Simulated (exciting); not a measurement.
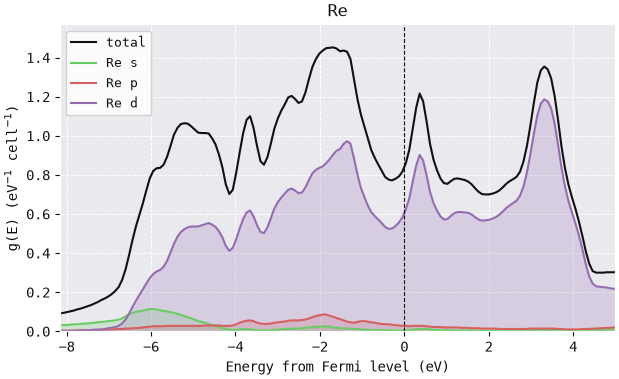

Density of states of fcc Re, space group Fm-3m (No. 225), 1 atom in the primitive cell (cubic a = 3.950 Å). Level of theory: PW91, all-electron LAPW+lo, shipped species files, valence relativity iora*, collinear spin, ferromagnetic start that ends with little or no moment, no spin-orbit coupling, 12×12×12 k mesh in the self-consistent step, Fermi-Dirac smearing of 0.05 eV; code exciting sodium. Energies are counted from the Fermi level. The partial curves are projected inside the muffin-tin spheres; the rest of the total lies in parts that aren't drawn and between the spheres.

It is a metal. The density of states at the Fermi level is about 0.87 per eV and cell (mean within 0.25 eV). By projected weight, the states within 0.3 eV of the Fermi level are Re d almost alone (inside the spheres).

The density of states comes from the program's own step for it, whose mesh and broadening can differ from those of the self-consistent step. Spin-orbit coupling is left out, which matters for Re. This isn't the form of Re at room conditions, which is hcp.

The exciting run behind this took 2 min of wall time on one thread of Arm Neoverse V1. The command was `OMP_NUM_THREADS=1 exciting_smp`. The host was shared with other jobs, which can slow a run.
